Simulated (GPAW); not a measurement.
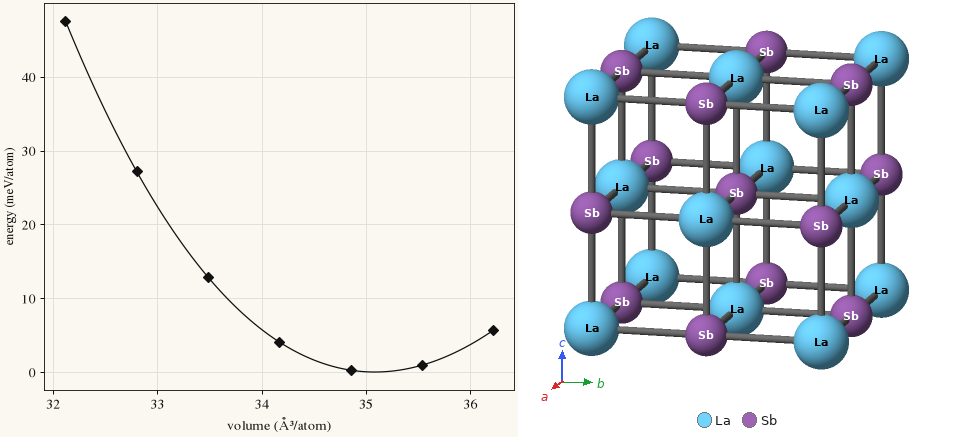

Plotted: energy against volume for LaSb, space group Fm-3m (No. 225). The conventional cell is drawn beside the plot.

Starting cell:
```
CELL_PARAMETERS angstrom
0.00000 3.24500 3.24500
3.24500 0.00000 3.24500
3.24500 3.24500 0.00000
ATOMIC_POSITIONS crystal
La 0.00000 0.00000 0.00000
Sb 0.50000 0.50000 0.50000
```

Calculation (GPAW 26.7.0): PAW DFT in plane waves, on a grid or in atomic orbitals, no spin polarisation; energies at scaled volumes of the given cell, shape and fractions fixed, counted from the fit's minimum, third-order Birch-Murnaghan fit. Level: PBE.

| setting | value |
| --- | --- |
| k mesh | 7×7×7 |
| occupations | Fermi–Dirac |
| smearing width | 0.05 eV |
| potentials | GPAW PAW data sets (gpaw data 1.2.1) |
| wave cutoff | 800 eV |
| program settings | basis pw |

This calculation gives: equilibrium volume 35.09 Å³/atom and bulk modulus 52.1 GPa.

Now Sb is replaced by Te on all its sites, which gives LaTe in the same structure. Predict the effect.

The equilibrium volume falls from 35.09 to 34.10 Å³/atom (−2.8 %) and the bulk modulus rises from 52.1 to 54.8 GPa (+5.2 %).

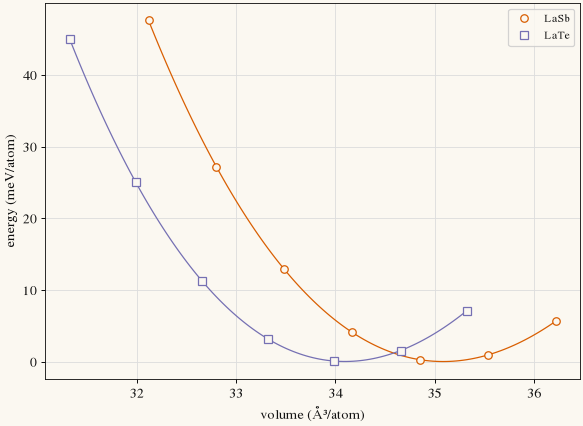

The two results together.

For both, limits of the calculation: compensation charges of f shells cut short.

V0 and the bulk modulus come from third-order Birch–Murnaghan fits.

Cost: of two timed runs behind this (PBE equation of state; inputs of 2 atoms), the shorter took 2.9 min of wall time and the longer 3.1 min, on one thread of Arm Neoverse V2 or Intel Xeon 6975P-C (Granite Rapids). The hosts were shared with other jobs.
